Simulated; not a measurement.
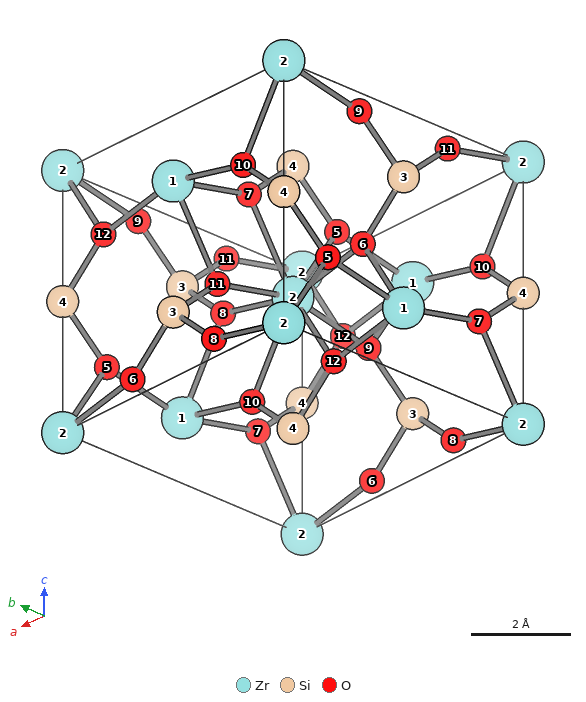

Figure 1. The input geometry (ball-and-stick view of the cell 2 times as large as that of the calculation, set on its symmetry axes, seen at an oblique angle; atoms are numbered from 1 in the order of the input).

## Geometry relaxation, with input and output: ZrSiO$_{4}$ (part 1 of 3)

The run: geometry relaxation of ZrSiO$_{4}$ (I4₁/amd, 12 atoms in the cell). Method and program: DFT PBE, scalar-relativistic, plane waves, PAW, PAW set soft_1, no spin polarisation.

The structure derives from an entry of the Crystallography Open Database. Figures and captions count atoms from 1; the log counts them from 0 in places.

What the program printed:
```
Engine: dft, aarch64-unknown-linux-gnu
Pseudopotentials: kind: paw
Pseudopotential: Zr, paw, valence charge 12, recommended cutoff 420 eV (normal), [file]
Pseudopotential: Si, paw, valence charge 4, recommended cutoff 420 eV (normal), [file]
Pseudopotential: O, paw, valence charge 6, recommended cutoff 420 eV (normal), [file]
Functional definition: PBE
  parameter kappa = 0.804
  parameter beta = 0.06672455060314922
  exchange = pbe_x(kappa = kappa, mu = beta*pi^2/3)
  correlation = pbe_c(beta = beta)
Crystal: 12 atoms, lattice volume = 130.778 Å³
Basis set: ecut = 420 eV, 2539 PW (Γ), exchange–correlation on 80×80×80 points (8 copies of the dense FFT grid, shifted against one another)
Bands: 52, of which v1, the nominal top of the filled ones, is band 40 counted from 1 (39 counted from 0)
Symmetry: 16 space group operations
Space group: I41/amd (ITA 141), of the structure as read, at distance tolerance 5.1e-5 Å
k-points: 30 of 216
Non-local potential: Zr, projectors of the file, l = 0: 3, l = 1: 2, l = 2: 2, l = 3: 1
Non-local potential: Si, projectors of the file, l = 0: 2, l = 1: 2, l = 2: 1
Non-local potential: O, projectors of the file, l = 0: 2, l = 1: 2, l = 2: 1
PAW form: soft (Blöchl's): semilocal exchange-correlation on the pseudo side does not see the compensation charge
PAW one-centre angular grid: Zr, 590 points (default); XC on 64 Gauss nodes
PAW one-centre angular grid: Si, 110 points (default); XC on 64 Gauss nodes
PAW one-centre angular grid: O, 110 points (default); XC on 64 Gauss nodes
Initial density: superposition of atomic densities (chi_scale 0.1, normalization cell, long waves kept (reshape's long-wave potential 0.02 eV rms))
Initial wavefunctions: pseudopotential atomic-orbital guess
Functional: x = pbe(κ = 0.804, μ = 0.2195149727645171), c = pbe(β = 0.06672455060314922)
SCF iter   1: F=—  HF=-14199.493564 eV  |F-HF|=—  |Δ(HF+E_count)|=         —  Δρ=9.03e-2  dr2=1.20e1  ethr=3.10e-3  ⟨swp⟩=6.3  Hψ=6422  notcnv=0  defer=4
preconditioner: auto → Resta (q_TF=auto, 2.514 Å⁻¹)  ε∞=4.0  [insulator: Δε(μ)=4.563 eV  Ē_g=16.304 eV  σ=0.020 eV  W_gap=1.00  n_scr=42 (ndim 8)  ℏωp=28.3 eV  f_vac=0.000  D(μ)=0.00/eV (n_scr^D=0)  ε∞_Penn≈4.0]
SCF iter   2: F=—  HF=-14196.806620 eV  |F-HF|=—  |Δ(HF+E_count)|=    2.69e0  Δρ=4.05e-2  dr2=2.14e0  ethr=3.10e-3  ⟨swp⟩=2.6  Hψ=2981  notcnv=0  defer=154
SCF iter   3: F=—  HF=-14196.494895 eV  |F-HF|=—  |Δ(HF+E_count)|=   3.12e-1  Δρ=1.73e-2  dr2=4.02e-1  ethr=2.68e-3  ⟨swp⟩=2.8  Hψ=2265  notcnv=0  defer=154
SCF iter   4: F=—  HF=-14196.463190 eV  |F-HF|=—  |Δ(HF+E_count)|=   3.17e-2  Δρ=2.45e-3  dr2=9.69e-3  ethr=5.03e-4  ⟨swp⟩=2.3  Hψ=2327  notcnv=0  defer=154
SCF iter   5: F=—  HF=-14196.468418 eV  |F-HF|=—  |Δ(HF+E_count)|=   5.23e-3  Δρ=4.83e-4  dr2=2.63e-4  ethr=1.21e-5  ⟨swp⟩=2.2  Hψ=2620  notcnv=0  defer=149
SCF iter   6: F=—  HF=-14196.468634 eV  |F-HF|=—  |Δ(HF+E_count)|=   2.16e-4  Δρ=8.12e-5  dr2=6.74e-6  ethr=3.29e-7  ⟨swp⟩=2.0  Hψ=2339  notcnv=0  defer=149
SCF iter   7: F=—  HF=-14196.468613 eV  |F-HF|=—  |Δ(HF+E_count)|=   2.12e-5  Δρ=1.29e-5  dr2=1.91e-7  ethr=8.43e-9  ⟨swp⟩=2.0  Hψ=2700  notcnv=0  defer=149
SCF iter   8: F=-14196.468614 eV  HF=-14196.468614 eV  |F-HF|=1.19e-8  |Δ(HF+E_count)|=   2.83e-7  Δρ=2.51e-6  dr2=7.01e-9  ethr=1.25e-10  ⟨swp⟩=15.8  Hψ=11993  notcnv=0
SCF 1 converged in 8 iterations: F = -14196.468614 eV  dr2 = 7.01e-9
  greatest PAW one-centre occupation: 0.997 electrons in one spin orbital (limit 2), on the Zr atom at site 1 (counted from 0), in its partial waves of l = 0
relax step   1: F+E_penalty+E_count = -14196.46861361 eV  Δ(F+E_penalty+E_count) = +0.000e0 eV  max|allowed force component| = 2.742e-1 eV/Å  Δτ_max = 0.0000 Å  P = +6.277 GPa  Ω = 130.778 Å³  (8 SCF iters, dr2 threshold 1.00e-7 eV, accepted)
Crystal: 12 atoms, lattice volume = 133.794 Å³
Basis set: ecut = 420 eV, 2563 PW (Γ), exchange–correlation on 80×80×80 points (8 copies of the dense FFT grid, shifted against one another)
Initial density: handed on by an earlier stage of this run
Initial wavefunctions: those handed on with the density
iter 1 solved again at ethr=3.08e-5 eV; its pass at ethr=3.10e-3 eV (dr2=2.46e-2 eV) is discarded
SCF iter   1: F=—  HF=-14196.523600 eV  |F-HF|=—  |Δ(HF+E_count)|=         —  Δρ=4.24e-3  dr2=2.52e-2  ethr=3.08e-5  ⟨swp⟩=3.1  Hψ=6330  notcnv=0
preconditioner: auto → Resta (q_TF=auto, 2.504 Å⁻¹)  ε∞=4.0  [insulator: Δε(μ)=4.606 eV  Ē_g=16.114 eV  σ=0.020 eV  W_gap=1.00  n_scr=42 (ndim 8)  ℏωp=28.0 eV  f_vac=0.014  D(μ)=0.00/eV (n_scr^D=0)  ε∞_Penn≈4.0]
SCF iter   2: F=—  HF=-14196.516753 eV  |F-HF|=—  |Δ(HF+E_count)|=   6.85e-3  Δρ=1.37e-3  dr2=4.15e-3  ethr=3.08e-5  ⟨swp⟩=2.3  Hψ=2648  notcnv=0
SCF iter   3: F=—  HF=-14196.515827 eV  |F-HF|=—  |Δ(HF+E_count)|=   9.26e-4  Δρ=6.59e-4  dr2=8.26e-4  ethr=5.19e-6  ⟨swp⟩=3.0  Hψ=2931  notcnv=0
SCF iter   4: F=—  HF=-14196.515721 eV  |F-HF|=—  |Δ(HF+E_count)|=   1.06e-4  Δρ=2.26e-4  dr2=8.09e-5  ethr=1.03e-6  ⟨swp⟩=2.1  Hψ=2290  notcnv=0
SCF iter   5: F=—  HF=-14196.515759 eV  |F-HF|=—  |Δ(HF+E_count)|=   3.75e-5  Δρ=4.22e-5  dr2=1.90e-6  ethr=1.01e-7  ⟨swp⟩=2.1  Hψ=2524  notcnv=0
SCF iter   6: F=-14196.515762 eV  HF=-14196.515762 eV  |F-HF|=5.07e-8  |Δ(HF+E_count)|=   3.30e-6  Δρ=6.28e-6  dr2=4.71e-8  ethr=1.50e-9  ⟨swp⟩=12.7  Hψ=12464  notcnv=0
SCF 2 converged in 6 iterations: F = -14196.515762 eV  dr2 = 4.71e-8
relax step   2: F+E_penalty+E_count = -14196.51576216 eV  Δ(F+E_penalty+E_count) = -4.715e-2 eV  max|allowed force component| = 2.957e-1 eV/Å  Δτ_max = 0.0045 Å  P = +1.115 GPa  Ω = 133.794 Å³  energy of the carried Pulay correction = -7.541e-3 eV  (6 SCF iters, dr2 threshold 1.20e-6 eV, accepted)
Crystal: 12 atoms, lattice volume = 134.137 Å³
Basis set: ecut = 420 eV, 2595 PW (Γ), exchange–correlation on 80×80×80 points (8 copies of the dense FFT grid, shifted against one another)
iter 1 solved again at ethr=6.34e-6 eV; its pass at ethr=3.10e-3 eV (dr2=5.08e-3 eV) is discarded
SCF iter   1: F=—  HF=-14196.530251 eV  |F-HF|=—  |Δ(HF+E_count)|=         —  Δρ=2.00e-3  dr2=5.31e-3  ethr=6.34e-6  ⟨swp⟩=2.6  Hψ=6498  notcnv=0
preconditioner: auto → Resta (q_TF=auto, 2.503 Å⁻¹)  ε∞=4.0  [insulator: Δε(μ)=4.578 eV  Ē_g=16.084 eV  σ=0.020 eV  W_gap=1.00  n_scr=42 (ndim 8)  ℏωp=28.0 eV  f_vac=0.010  D(μ)=0.00/eV (n_scr^D=0)  ε∞_Penn≈4.0]
SCF iter   2: F=—  HF=-14196.528840 eV  |F-HF|=—  |Δ(HF+E_count)|=   1.41e-3  Δρ=7.54e-4  dr2=5.53e-4  ethr=6.34e-6  ⟨swp⟩=2.1  Hψ=2566  notcnv=0
SCF iter   3: F=—  HF=-14196.528657 eV  |F-HF|=—  |Δ(HF+E_count)|=   1.83e-4  Δρ=2.95e-4  dr2=7.88e-5  ethr=6.92e-7  ⟨swp⟩=2.1  Hψ=2185  notcnv=0
SCF iter   4: F=—  HF=-14196.528644 eV  |F-HF|=—  |Δ(HF+E_count)|=   1.23e-5  Δρ=6.84e-5  dr2=5.69e-6  ethr=9.84e-8  ⟨swp⟩=2.0  Hψ=2417  notcnv=0
SCF iter   5: F=-14196.528646 eV  HF=-14196.528646 eV  |F-HF|=1.45e-7  |Δ(HF+E_count)|=   1.55e-6  Δρ=1.17e-5  dr2=2.34e-7  ethr=1.50e-9  ⟨swp⟩=12.3  Hψ=12678  notcnv=0
SCF 3 converged in 5 iterations: F = -14196.528646 eV  dr2 = 2.34e-7
relax step   3: F+E_penalty+E_count = -14196.52864603 eV  Δ(F+E_penalty+E_count) = -1.288e-2 eV  max|allowed force component| = 4.534e-2 eV/Å  Δτ_max = 0.0079 Å  P = +0.058 GPa  Ω = 134.137 Å³  energy of the carried Pulay correction = -8.390e-3 eV  (5 SCF iters, dr2 threshold 1.20e-6 eV, accepted)
Crystal: 12 atoms, lattice volume = 134.174 Å³
iter 1 solved again at ethr=1.05e-7 eV; its pass at ethr=3.10e-3 eV (dr2=8.42e-5 eV) is discarded
SCF iter   1: F=—  HF=-14196.529496 eV  |F-HF|=—  |Δ(HF+E_count)|=         —  Δρ=2.65e-4  dr2=9.61e-5  ethr=1.05e-7  ⟨swp⟩=3.1  Hψ=6348  notcnv=0
preconditioner: auto → Resta (q_TF=auto, 2.503 Å⁻¹)  ε∞=4.0  [insulator: Δε(μ)=4.607 eV  Ē_g=16.096 eV  σ=0.020 eV  W_gap=1.00  n_scr=42 (ndim 8)  ℏωp=27.9 eV  f_vac=0.010  D(μ)=0.00/eV (n_scr^D=0)  ε∞_Penn≈4.0]
SCF iter   2: F=—  HF=-14196.529439 eV  |F-HF|=—  |Δ(HF+E_count)|=   5.64e-5  Δρ=1.29e-4  dr2=1.74e-5  ethr=1.05e-7  ⟨swp⟩=2.3  Hψ=2313  notcnv=0
SCF iter   3: F=—  HF=-14196.529437 eV  |F-HF|=—  |Δ(HF+E_count)|=   2.71e-6  Δρ=5.17e-5  dr2=2.63e-6  ethr=2.18e-8  ⟨swp⟩=2.0  Hψ=2280  notcnv=0
SCF iter   4: F=-14196.529436 eV  HF=-14196.529436 eV  |F-HF|=3.48e-8  |Δ(HF+E_count)|=   2.54e-7  Δρ=1.30e-5  dr2=1.55e-7  ethr=7.25e-10  ⟨swp⟩=11.9  Hψ=12059  notcnv=0
SCF 4 converged in 4 iterations: F = -14196.529436 eV  dr2 = 1.55e-7
relax step   4: F+E_penalty+E_count = -14196.52943645 eV  Δ(F+E_penalty+E_count) = -7.904e-4 eV  max|allowed force component| = 2.563e-2 eV/Å  Δτ_max = 0.0017 Å  P = -0.022 GPa  Ω = 134.174 Å³  energy of the carried Pulay correction = -8.481e-3 eV  (4 SCF iters, dr2 threshold 5.80e-7 eV, accepted)
Crystal: 12 atoms, lattice volume = 134.190 Å³
Basis set: ecut = 420 eV, 2619 PW (Γ), exchange–correlation on 80×80×80 points (8 copies of the dense FFT grid, shifted against one another)
iter 1 solved again at ethr=1.21e-7 eV; its pass at ethr=3.10e-3 eV (dr2=9.72e-5 eV) is discarded
SCF iter   1: F=—  HF=-14196.529846 eV  |F-HF|=—  |Δ(HF+E_count)|=         —  Δρ=2.92e-4  dr2=1.10e-4  ethr=1.21e-7  ⟨swp⟩=2.4  Hψ=5976  notcnv=0
preconditioner: auto → Resta (q_TF=auto, 2.503 Å⁻¹)  ε∞=4.0  [insulator: Δε(μ)=4.612 eV  Ē_g=16.097 eV  σ=0.020 eV  W_gap=1.00  n_scr=42 (ndim 8)  ℏωp=27.9 eV  f_vac=0.010  D(μ)=0.00/eV (n_scr^D=0)  ε∞_Penn≈4.0]
SCF iter   2: F=—  HF=-14196.529824 eV  |F-HF|=—  |Δ(HF+E_count)|=   2.22e-5  Δρ=1.56e-4  dr2=2.87e-5  ethr=1.21e-7  ⟨swp⟩=2.0  Hψ=2291  notcnv=0
SCF iter   3: F=—  HF=-14196.529782 eV  |F-HF|=—  |Δ(HF+E_count)|=   4.23e-5  Δρ=5.30e-5  dr2=2.76e-6  ethr=3.59e-8  ⟨swp⟩=2.0  Hψ=2320  notcnv=0
SCF iter   4: F=—  HF=-14196.529782 eV  |F-HF|=—  |Δ(HF+E_count)|=   4.56e-7  Δρ=1.35e-5  dr2=1.65e-7  ethr=3.45e-9  ⟨swp⟩=2.0  Hψ=2371  notcnv=0
SCF iter   5: F=-14196.529782 eV  HF=-14196.529782 eV  |F-HF|=5.10e-9  |Δ(HF+E_count)|=   3.18e-8  Δρ=2.53e-6  dr2=4.85e-9  ethr=5.13e-11  ⟨swp⟩=9.9  Hψ=10273  notcnv=0
SCF 5 converged in 5 iterations: F = -14196.529782 eV  dr2 = 4.85e-9
relax step   5: F+E_penalty+E_count = -14196.52978155 eV  Δ(F+E_penalty+E_count) = -3.451e-4 eV  max|allowed force component| = 1.099e-2 eV/Å  Δτ_max = 0.0023 Å  P = -0.027 GPa  Ω = 134.190 Å³  energy of the carried Pulay correction = -8.519e-3 eV  (5 SCF iters, dr2 threshold 4.11e-8 eV, accepted)
Crystal: 12 atoms, lattice volume = 134.197 Å³
iter 1 solved again at ethr=1.18e-8 eV; its pass at ethr=3.10e-3 eV (dr2=9.45e-6 eV) is discarded
SCF iter   1: F=—  HF=-14196.529846 eV  |F-HF|=—  |Δ(HF+E_count)|=         —  Δρ=8.83e-5  dr2=1.08e-5  ethr=1.18e-8  ⟨swp⟩=2.0  Hψ=5691  notcnv=0
preconditioner: auto → Resta (q_TF=auto, 2.503 Å⁻¹)  ε∞=4.0  [insulator: Δε(μ)=4.614 eV  Ē_g=16.099 eV  σ=0.020 eV  W_gap=1.00  n_scr=42 (ndim 8)  ℏωp=27.9 eV  f_vac=0.010  D(μ)=0.00/eV (n_scr^D=0)  ε∞_Penn≈4.0]
SCF iter   2: F=—  HF=-14196.529808 eV  |F-HF|=—  |Δ(HF+E_count)|=   3.80e-5  Δρ=4.79e-5  dr2=3.17e-6  ethr=1.18e-8  ⟨swp⟩=2.0  Hψ=2368  notcnv=0
SCF iter   3: F=—  HF=-14196.529807 eV  |F-HF|=—  |Δ(HF+E_count)|=   9.52e-7  Δρ=6.41e-6  dr2=3.30e-8  ethr=3.97e-9  ⟨swp⟩=2.0  Hψ=2280  notcnv=0
SCF iter   4: F=-14196.529807 eV  HF=-14196.529807 eV  |F-HF|=1.03e-8  |Δ(HF+E_count)|=   1.43e-8  Δρ=3.75e-6  dr2=1.33e-8  ethr=3.81e-11  ⟨swp⟩=9.0  Hψ=9579  notcnv=0
SCF 6 converged in 4 iterations: F = -14196.529807 eV  dr2 = 1.33e-8
relax step   6: F+E_penalty+E_count = -14196.52980712 eV  Δ(F+E_penalty+E_count) = -2.557e-5 eV  max|allowed force component| = 4.677e-3 eV/Å  Δτ_max = 0.0006 Å  P = -0.012 GPa  Ω = 134.197 Å³  energy of the carried Pulay correction = -8.536e-3 eV  (4 SCF iters, dr2 threshold 3.05e-8 eV, accepted)
Crystal: 12 atoms, lattice volume = 134.204 Å³
iter 1 solved again at ethr=7.25e-9 eV; its pass at ethr=3.10e-3 eV (dr2=5.80e-6 eV) is discarded
SCF iter   1: F=—  HF=-14196.529841 eV  |F-HF|=—  |Δ(HF+E_count)|=         —  Δρ=6.83e-5  dr2=7.14e-6  ethr=7.25e-9  ⟨swp⟩=2.4  Hψ=5671  notcnv=0
SCF iter   2: F=—  HF=-14196.529804 eV  |F-HF|=—  |Δ(HF+E_count)|=   3.73e-5  Δρ=3.65e-5  dr2=1.86e-6  ethr=7.25e-9  ⟨swp⟩=2.9  Hψ=2337  notcnv=0
SCF iter   3: F=—  HF=-14196.529803 eV  |F-HF|=—  |Δ(HF+E_count)|=   5.41e-7  Δρ=6.62e-6  dr2=3.96e-8  ethr=2.32e-9  ⟨swp⟩=2.0  Hψ=2278  notcnv=0
SCF iter   4: F=—  HF=-14196.529803 eV  |F-HF|=—  |Δ(HF+E_count)|=   6.56e-9  Δρ=4.10e-6  dr2=1.61e-8  ethr=1.44e-11  ⟨swp⟩=9.3  Hψ=9805  notcnv=0
SCF iter   5: F=-14196.529803 eV  HF=-14196.529803 eV  |F-HF|=1.78e-10  |Δ(HF+E_count)|=   3.17e-9  Δρ=6.30e-7  dr2=3.26e-10  ethr=1.44e-11  ⟨swp⟩=7.3  Hψ=8210  notcnv=0
SCF 7 converged in 5 iterations: F = -14196.529803 eV  dr2 = 3.26e-10
relax step   7: F+E_penalty+E_count = -14196.52980323 eV  Δ(F+E_penalty+E_count) = +3.893e-6 eV  max|allowed force component| = 7.463e-5 eV/Å  Δτ_max = 0.0004 Å  P = -0.000 GPa  Ω = 134.204 Å³  energy of the carried Pulay correction = -8.553e-3 eV  (5 SCF iters, dr2 threshold 1.16e-8 eV, accepted)
Initial wavefunctions: pseudopotential atomic-orbital guess (no wavefunctions were taken with the density)
iter 1 solved again at ethr=7.35e-7 eV; its pass at ethr=3.10e-3 eV (dr2=5.88e-4 eV) is discarded
```

The PBE cell relaxation behind this (12 atoms in its input) took 36 s (wall time) on 4 threads of Arm Neoverse V1, with a peak memory of 0.58 GiB. Command: `dft run input.yaml --threads 4 --pin off --max-ram 8192MiB --backend cpu --events-out ev --progress --plain --runs-dir out`. The host was shared with other jobs. The program was a development build.
